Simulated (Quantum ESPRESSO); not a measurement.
**Geometry relaxation, with input and output: MoW (part 2 of 2)**

MoW (Cmmm, 2 atoms in the cell); Kohn-Sham DFT of a periodic cell, PBEsol, GBRV 1.5 PBEsol, no spin polarisation (Quantum ESPRESSO 7.5); cutoff 761.92 eV, 7×7×4 k-mesh, fermi-dirac of 0.05 eV. The structure derives from a Materials Project entry.

Geometry of the input (Å; fractional positions):
```
1.5793  -2.2343  0.0000
1.5793  2.2343  0.0000
0.0000  0.0000  4.5315
W  0.5000  0.5000  0.5000
Mo 0.0000  0.0000  0.0000
```

**Log, continued**
```
   -52.5590 -39.5461 -16.9544 -16.8198 -16.3330 -13.7643 -13.6253 -13.1764
    15.7370  16.6549  18.5099  18.5147  19.7199  20.1030  22.8216  22.9508
    24.0400  24.2452  25.1868  25.2361  34.3770

          k = 0.3712 0.2624 0.0000 (  1526 PWs)   bands (ev):

   -52.5357 -39.5017 -17.2347 -16.7532 -16.3445 -14.1317 -13.6194 -13.2003
    16.6165  17.4701  18.4476  18.5395  19.2397  19.6227  22.6370  23.6025
    23.8609  24.6210  26.0660  29.9246  31.2381

          k = 0.3712 0.2624 0.1510 (  1534 PWs)   bands (ev):

   -52.5356 -39.5017 -17.2524 -16.7781 -16.3500 -14.0991 -13.5879 -13.1933
    15.9597  16.6753  18.2268  18.3160  20.5977  20.8689  22.9685  23.4222
    24.0975  24.8010  25.9219  28.4999  31.5762

          k = 0.3712 0.2624-0.3019 (  1540 PWs)   bands (ev):

   -52.5356 -39.5016 -17.2697 -16.8027 -16.3552 -14.0667 -13.5571 -13.1862
    15.5506  16.1332  18.0835  18.1253  21.8232  22.2182  23.1450  23.5042
    24.1137  24.4896  26.2654  26.8440  32.2559

          k = 0.2475 0.0000 0.0000 (  1525 PWs)   bands (ev):

   -52.5732 -39.5711 -16.8615 -16.6586 -16.4203 -13.6285 -13.5072 -13.2904
    14.6626  17.5041  18.1098  20.1374  20.1378  20.3717  20.9774  21.3023
    23.6066  24.2800  24.4994  29.9339  30.5557

          k = 0.2475 0.0000 0.1510 (  1514 PWs)   bands (ev):

   -52.5731 -39.5715 -16.8535 -16.6704 -16.4200 -13.6483 -13.4808 -13.2906
    15.0842  17.6960  18.2256  19.0231  19.3909  19.4109  22.2141  22.5930
    23.4850  24.0812  24.2727  28.2640  32.8808

          k = 0.2475 0.0000-0.3019 (  1520 PWs)   bands (ev):

   -52.5730 -39.5718 -16.8387 -16.6895 -16.4197 -13.6521 -13.4695 -13.2908
    15.9196  17.2187  18.5854  18.5856  18.6484  18.6730  23.0937  23.3150
    23.6466  24.0303  25.1794  25.4684  36.4581

          k = 0.3712 0.0875 0.0000 (  1519 PWs)   bands (ev):

   -52.5447 -39.5185 -16.9564 -16.7751 -16.5247 -13.8362 -13.6268 -13.3902
    16.3303  17.9381  18.9790  19.1120  19.2790  20.0735  21.0734  22.7193
    23.9695  24.2032  24.9654  29.7076  32.3401

          k = 0.3712 0.0875 0.1510 (  1532 PWs)   bands (ev):

   -52.5447 -39.5185 -16.9758 -16.7923 -16.5292 -13.8097 -13.5996 -13.3831
    16.2582  17.6593  18.1422  19.0737  19.5174  19.8536  22.0224  23.8267
    23.8769  24.0958  24.9016  29.6195  31.1731

          k = 0.3712 0.0875-0.3019 (  1530 PWs)   bands (ev):

   -52.5447 -39.5185 -16.9936 -16.8108 -16.5334 -13.7816 -13.5745 -13.3757
    16.3358  16.9577  18.3019  18.3745  19.6786  20.1071  23.0014  23.3173
    23.8500  24.5579  26.8216  26.8513  32.9180

          k = 0.4950 0.1749 0.0000 (  1530 PWs)   bands (ev):

   -52.5244 -39.4811 -17.2195 -16.7296 -16.5178 -14.1128 -13.6047 -13.3771
    17.3410  17.9823  18.1254  18.3550  19.0481  19.9546  22.0561  23.9483
    23.9689  24.4195  26.6612  29.7534  31.6626

          k = 0.4950 0.1749 0.1510 (  1530 PWs)   bands (ev):

   -52.5244 -39.4810 -17.2350 -16.7565 -16.5236 -14.0845 -13.5712 -13.3684
    16.5192  17.0426  18.1025  19.1238  19.5690  20.5740  22.1135  23.6827
    24.1649  25.7000  26.2652  29.0849  31.3205

          k = 0.4950 0.1749-0.3019 (  1526 PWs)   bands (ev):

   -52.5243 -39.4809 -17.2505 -16.7827 -16.5293 -14.0573 -13.5378 -13.3593
    16.0872  16.5400  18.3430  18.3951  20.7923  20.9756  22.7571  23.0424
    24.7674  25.2208  27.4692  27.9380  31.3567

          k =-0.2475-0.3499 0.0000 (  1529 PWs)   bands (ev):

   -52.5276 -39.4878 -17.1861 -16.7608 -16.4852 -14.0715 -13.5778 -13.3339
    17.0186  17.9089  18.0995  18.4636  18.4967  18.9902  23.2686  23.5078
    23.8686  24.4227  26.2995  30.8018  31.4142

          k =-0.2475-0.3499 0.1510 (  1532 PWs)   bands (ev):

   -52.5275 -39.4879 -17.1973 -16.7663 -16.4864 -14.0544 -13.5729 -13.3297
    16.4545  17.0563  18.4647  19.0418  19.2884  19.6532  22.1015  22.9801
    24.0465  25.5724  26.2596  28.4443  31.9207

          k =-0.2475-0.3499-0.3019 (  1532 PWs)   bands (ev):

   -52.5275 -39.4880 -17.2075 -16.7720 -16.4887 -14.0350 -13.5676 -13.3276
    16.1878  16.7011  18.8552  18.8567  19.8284  20.0599  22.2633  22.5984
    25.1476  25.2268  25.9917  26.4139  32.9416

          k =-0.1237-0.2624 0.0000 (  1531 PWs)   bands (ev):

   -52.5519 -39.5333 -16.8641 -16.8436 -16.4669 -13.7276 -13.5681 -13.3071
    15.1388  17.4742  18.6143  19.1123  19.2077  19.2727  22.6189  22.8580
    23.0689  23.3760  25.1602  29.7770  31.2279

          k =-0.1237-0.2624 0.1510 (  1523 PWs)   bands (ev):

   -52.5518 -39.5338 -16.8732 -16.8118 -16.4643 -13.7274 -13.6019 -13.3100
    15.5300  17.6431  18.1082  19.3049  19.5881  19.8194  21.8522  22.2082
    22.9476  23.9802  24.5273  27.0562  33.6539

          k =-0.1237-0.2624-0.3019 (  1530 PWs)   bands (ev):

   -52.5517 -39.5343 -16.8725 -16.7894 -16.4621 -13.7176 -13.6444 -13.3139
    16.1394  17.1501  18.9840  19.1228  19.6972  19.8163  21.5787  21.6111
    23.5994  23.6070  24.3899  25.0983  35.1279

          k =-0.0000-0.1749 0.0000 (  1518 PWs)   bands (ev):

   -52.5789 -39.5829 -16.9148 -16.5219 -16.4344 -13.5831 -13.3371 -13.3044
    13.8124  16.5977  19.0178  19.8686  19.9435  20.0468  21.0085  22.0358
    22.7331  23.4175  26.5637  26.8179  32.0582

          k =-0.0000-0.1749 0.1510 (  1514 PWs)   bands (ev):

   -52.5788 -39.5837 -16.8703 -16.5171 -16.4355 -13.6470 -13.3456 -13.3026
    14.3888  16.7966  19.2411  19.4000  20.1631  20.2417  20.9686  21.4407
    22.1688  24.0040  25.0726  25.3505  34.0225

          k =-0.0000-0.1749-0.3019 (  1524 PWs)   bands (ev):

   -52.5787 -39.5844 -16.8238 -16.5123 -16.4370 -13.7118 -13.3540 -13.3013
    15.2723  16.7162  19.4877  19.5916  19.7742  19.8616  21.1140  21.3887
    22.2851  22.8480  24.1717  24.8609  36.2626

          k = 0.4950 0.0000 0.0000 (  1519 PWs)   bands (ev):

   -52.5194 -39.4721 -16.9260 -16.8935 -16.7204 -13.7954 -13.7739 -13.5962
    17.4240  18.0991  18.3973  18.5734  19.1839  21.3740  21.3779  23.1835
    24.0761  24.1985  25.2631  29.6294  32.2534

          k = 0.4950 0.0000 0.1510 (  1528 PWs)   bands (ev):

   -52.5193 -39.4720 -16.9482 -16.8917 -16.7453 -13.7768 -13.7604 -13.5627
    17.3911  17.6483  18.1544  18.9253  19.3608  20.0948  21.8727  23.8962
    23.9658  24.4644  26.1942  30.0435  31.5455

          k = 0.4950 0.0000-0.3019 (  1536 PWs)   bands (ev):

   -52.5193 -39.4719 -16.9699 -16.8898 -16.7698 -13.7797 -13.7255 -13.5300
    17.1774  17.5251  18.3725  18.5177  19.4583  19.6133  22.9489  22.9837
    24.0928  24.5773  28.8357  28.9044  31.2775

          k = 0.6187 0.0875 0.0000 (  1539 PWs)   bands (ev):

   -52.5022 -39.4412 -17.1774 -16.8346 -16.7076 -14.0599 -13.6883 -13.5443
    17.0419  17.2937  17.4935  18.1681  19.8425  21.7186  22.8201  23.7302
    24.0664  24.8524  27.3337  29.4979  31.6010

          k = 0.6187 0.0875 0.1510 (  1527 PWs)   bands (ev):

   -52.5021 -39.4412 -17.1809 -16.8421 -16.7151 -14.0555 -13.6810 -13.5307
    17.0738  17.3612  17.8935  18.5231  19.6047  20.5878  22.1610  23.4124
    24.0636  25.8306  28.3598  29.8128  31.1596

          k = 0.6187 0.0875-0.3019 (  1530 PWs)   bands (ev):

   -52.5021 -39.4413 -17.1843 -16.8461 -16.7265 -14.0510 -13.6665 -13.5239
    17.3515  17.6048  18.5818  18.7268  18.9475  19.0882  22.8632  22.9279
    24.5835  24.9347  29.8876  30.2958  30.5290

          k =-0.1237-0.4374 0.0000 (  1540 PWs)   bands (ev):

   -52.5062 -39.4496 -17.1642 -16.7646 -16.7463 -14.0446 -13.5973 -13.5112
    16.3345  16.8390  16.9005  18.4262  19.9882  21.5671  23.1862  23.7871
    24.7693  24.7860  26.1594  31.0800  31.2952

          k =-0.1237-0.4374 0.1510 (  1532 PWs)   bands (ev):

   -52.5061 -39.4499 -17.1648 -16.7664 -16.7253 -14.0448 -13.6061 -13.5312
    16.7581  16.9479  17.4390  18.6239  19.6994  21.6520  22.2931  22.4555
    24.1191  25.6174  26.3947  27.9318  32.8915

          k =-0.1237-0.4374-0.3019 (  1530 PWs)   bands (ev):

   -52.5061 -39.4502 -17.1652 -16.7596 -16.7134 -14.0443 -13.6048 -13.5620
    17.3156  17.6926  17.8616  18.0610  20.1194  20.2367  22.0776  22.1940
    24.3090  24.3411  26.7871  26.9734  33.9274

          k =-0.0000-0.3499 0.0000 (  1540 PWs)   bands (ev):

   -52.5283 -39.4907 -16.9135 -16.8066 -16.7187 -13.7935 -13.5370 -13.5223
    15.5538  16.9455  17.4869  18.9188  19.9097  21.5846  22.1314  22.7983
    23.4615  23.5735  26.1640  29.0832  31.2942

          k =-0.0000-0.3499 0.1510 (  1523 PWs)   bands (ev):

   -52.5282 -39.4912 -16.9139 -16.7743 -16.7133 -13.7938 -13.5685 -13.5467
    16.1013  17.3562  17.5565  19.4785  19.5457  21.6363  21.6587  22.0230
    23.2661  24.3203  24.6232  26.2822  34.8547

          k =-0.0000-0.3499-0.3019 (  1524 PWs)   bands (ev):

   -52.5282 -39.4918 -16.9137 -16.7417 -16.7078 -13.7935 -13.6161 -13.5563
    16.8298  17.6293  18.3853  18.4500  20.9773  21.0425  21.2102  21.3486
    22.9212  23.1983  24.3811  25.4190  35.8791

          k = 0.7425-0.0000 0.0000 (  1531 PWs)   bands (ev):

   -52.4857 -39.4119 -17.2765 -16.9126 -16.7035 -14.1613 -13.7438 -13.4839
    16.1831  16.1970  16.4005  18.1416  21.7737  23.3372  24.0094  24.5341
    24.6263  25.5526  28.0720  28.7655  31.6399

          k = 0.7425-0.0000 0.1510 (  1525 PWs)   bands (ev):

   -52.4857 -39.4122 -17.2725 -16.9129 -16.6891 -14.1681 -13.7474 -13.5035
    16.6104  16.6974  16.8221  18.6056  20.1722  21.9356  22.6984  24.6257
    25.0524  25.1374  28.7683  30.6410  31.2526

          k = 0.7425-0.0000-0.3019 (  1530 PWs)   bands (ev):

   -52.4857 -39.4124 -17.2686 -16.9115 -16.6766 -14.1748 -13.7469 -13.5269
    17.2357  17.5047  18.0752  18.1542  19.3579  19.6035  23.0254  23.1856
    24.7710  25.3653  30.4284  30.5340  30.9178

          k =-0.0000-0.5248 0.0000 (  1528 PWs)   bands (ev):

   -52.4875 -39.4156 -17.2802 -16.8715 -16.7206 -14.1649 -13.6925 -13.4693
    15.7820  16.1261  16.1540  18.2745  21.8893  23.2833  23.9028  24.8906
    25.1829  25.8666  26.5229  29.8046  30.2608

          k =-0.0000-0.5248 0.1510 (  1530 PWs)   bands (ev):

   -52.4875 -39.4160 -17.2766 -16.8655 -16.6960 -14.1710 -13.7031 -13.5065
    16.2736  16.5156  16.6771  18.9532  20.0628  22.3121  23.6131  23.7415
    25.2095  25.6245  26.5064  28.1542  32.6369

          k =-0.0000-0.5248-0.3019 (  1518 PWs)   bands (ev):

   -52.4874 -39.4164 -17.2729 -16.8595 -16.6708 -14.1771 -13.7137 -13.5443
    16.8736  17.2083  17.9241  18.0293  20.7136  21.0560  21.6616  21.8594
    25.2396  26.4220  26.8083  27.7912  33.3235

     the Fermi energy is    21.5690 ev

!    total energy              =    -298.38448862 Ry
     estimated scf accuracy    <          4.4E-11 Ry
     smearing contrib. (-TS)   =      -0.00097811 Ry
     internal energy E=F+TS    =    -298.38351051 Ry

     The total energy is F=E-TS. E is the sum of the following terms:
     one-electron contribution =     -34.11580018 Ry
     hartree contribution      =      33.76280571 Ry
     xc contribution           =     -60.20156978 Ry
     ewald contribution        =    -237.82894626 Ry

     convergence has been achieved in   9 iterations

     negative rho (up, down):  6.707E-02 0.000E+00

     Forces acting on atoms (cartesian axes, Ry/au):

     atom    1 type  1   force =     0.00000000    0.00000000    0.00000000
     atom    2 type  2   force =     0.00000000    0.00000000    0.00000000

     Total force =     0.000000     Total SCF correction =     0.000000

     Computing stress (Cartesian axis) and pressure

     negative rho (up, down):  6.707E-02 0.000E+00
          total   stress  (Ry/bohr**3)                   (kbar)     P=      -89.12
  -0.00048391   0.00000000   0.00000000          -71.19        0.00        0.00
   0.00000000  -0.00057135   0.00000000            0.00      -84.05        0.00
   0.00000000   0.00000000  -0.00076222            0.00        0.00     -112.13

     BFGS Geometry Optimization
     Energy error            =      0.0E+00 Ry
     Gradient error          =      0.0E+00 Ry/Bohr

     bfgs converged in   1 scf cycles and   0 bfgs steps
     (criteria: energy <  1.0E-05 Ry, force <  4.0E-04 Ry/Bohr)

     End of BFGS Geometry Optimization

     Final energy             =    -298.3844886202 Ry
Begin final coordinates

ATOMIC_POSITIONS (alat)
W                0.5772027137        0.0000000000        0.8280882827
Mo               0.0000000000        0.0000000000        0.0000000000
End final coordinates

=------------------------------------------------------------------------------=
   JOB DONE.
=------------------------------------------------------------------------------=
```

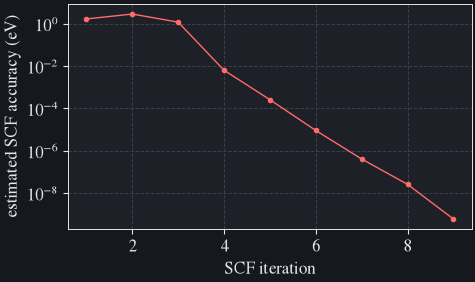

Figure 1. Convergence of the self-consistent field: estimated SCF accuracy against the iteration. The field takes 9 iterations in all.

**Key numbers**

- outcome: converged
- space group (tolerance 0.01 Å): Cmmm (65)
- electrons treated: 28
- free energy: −4059.7278 eV
- Fermi energy: 21.569 eV
- gap on the k-point mesh: none (metallic)
- pressure: −8.91 GPa
- final volume: 31.98 Å³
- largest force (length of the vector): under 0.001 eV/Å
- hardware: 2 threads of Arm Neoverse V1, 24 GiB of memory available, shared host
- wall time: 17 s (CPU time 34 s)
- peak memory: 0.36 GiB

Notes on the run: negative rho. Points of doubt noted for this run: coarse mesh. Spin–orbit coupling is left out, which matters for W. The cell is under a tension of 8.9 GPa at this level, so it is not at its volume of zero pressure.
